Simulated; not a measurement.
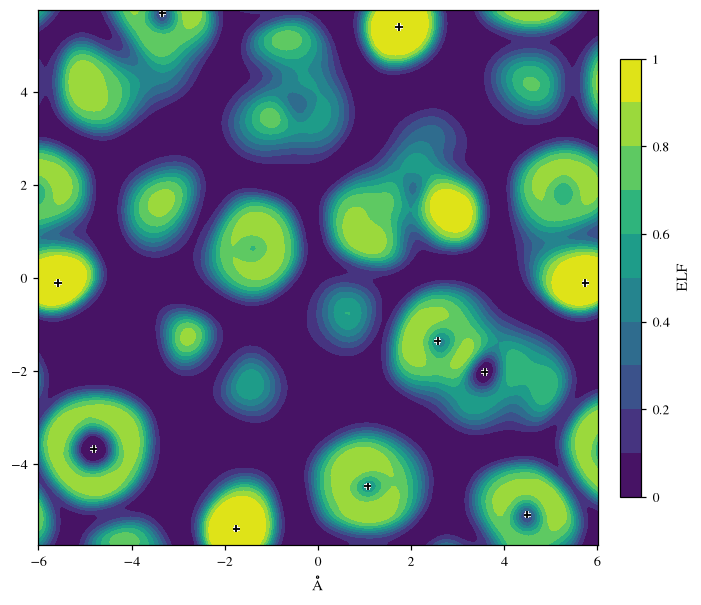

The electron localisation function on a plane through atoms (crosses mark nuclei in the plane).

The calculation used DFT LDA, scalar-relativistic, plane waves, PAW.

Candidates:
A. LaH₃C₃O₆, a = 10.58 Å, b = 10.58 Å, c = 4.06 Å, α = 90.00°, β = 90.00°, γ = 120.00°. Space group R3m; a structure from a database of computed crystals, not necessarily the ambient phase.
B. Mg₃Cd, a = 6.15 Å, b = 6.15 Å, c = 4.93 Å, α = 90.00°, β = 90.00°, γ = 120.00°. Space group P6₃/mmc.
C. TaGe₂, a = 4.90 Å, b = 4.90 Å, c = 6.68 Å, α = 90.00°, β = 90.00°, γ = 120.00°. Space group P6₂22; computed without spin polarisation.

### Which system is this?

Candidate A: LaH₃C₃O₆ on the (111) plane of the conventional cell, which holds La, H, C and O. C–O (1.25 Å): the ELF peaks at about 0.85 between the atoms (inside overlapping PAW spheres, so only a guide); a polar covalent bond.

Timing: 3 timed runs behind this (LDA cell relaxation; inputs of 8 to 13 atoms) needed 26 to 70 s of wall time each, on 4 threads of various AMD EPYC and Intel Xeon processors. The hosts were shared, and the program was a development build.
